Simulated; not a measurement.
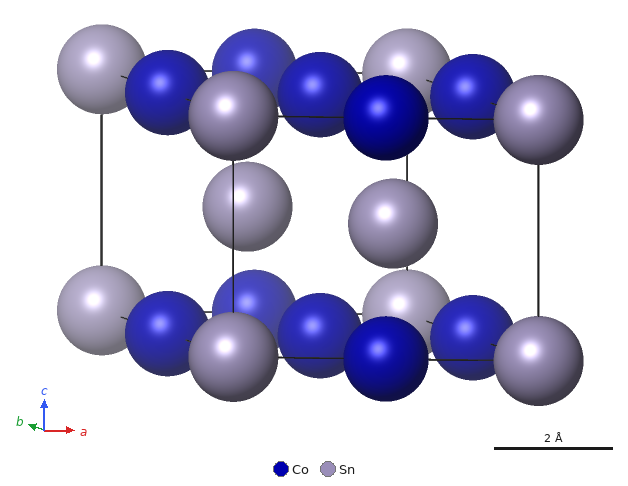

We look at a spheres-only model of the crystal slightly off an axis. Thin lines show the conventional unit cell, with boundary atoms drawn in all their periodic places. Cell: a = 5.22 Å, b = 5.22 Å, c = 4.17 Å, α = 90.00°, β = 90.00°, γ = 120.00°.

Its origin is a structure listed in the Materials Project. Earlier steps of the study, as a rule a relaxation of our own, may have changed the cell and positions, so they can lie some per cent off the listed ones. It went into a calculation with the program.

### Notes on the structure:

The solid is CoSn. Space group: P6/mmm (No. 191). Lattice: primitive hexagonal. Counting shared atoms by their share gives 3 Co, 3 Sn, or 6 atoms. The neighbours of Co are six Sn and four Co (about 2.6 Å to Sn, 2.6 Å to Co). The coordination shell of Sn holds six Co at about 2.6 Å. Some metal-metal contacts may not be counted.

Electronic-structure method: unnamed code, DFT PBEsol, scalar-relativistic, plane waves, PAW. Parameters: a kinetic-energy cutoff of 420 eV, a 12×12×8 k-point grid, Gaussian smearing of 0.1 eV, no spin polarisation (a spin-restricted run, not always the ground state).

### What is the band gap, if any?

No gap: in this calculation bands cross the Fermi level.

### Give the Bader charge of each element.

Co -0.34 e; Sn +0.31 to +0.42 e.

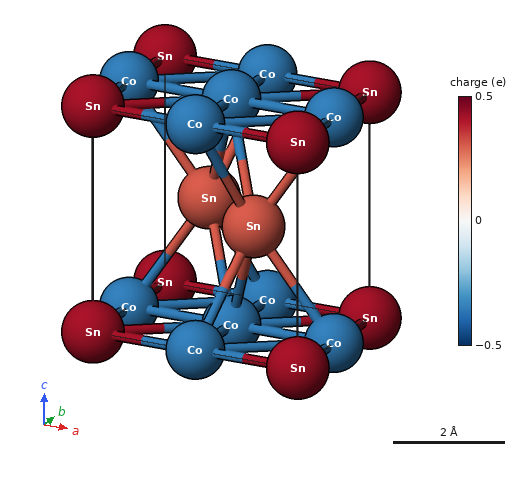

The atoms coloured by those charges. The run's cell of 6 atoms is drawn.

### Has the structure come to rest?

Yes. All forces vanish to within 0.01 eV/Å. The pressure is 0.0 GPa, close to zero.

Run time: a run of the PBEsol single point behind this (6 atoms in its input) needed 94 s (wall time) on one thread of Intel Xeon 6975P-C (Granite Rapids), with a peak memory of 1.1 GiB. Command: `dft run input.yaml --threads 1 --pin off --max-ram 2560MiB --backend cpu --events-out ev --progress --plain --runs-dir out`. The host was shared, and the program was a development build.
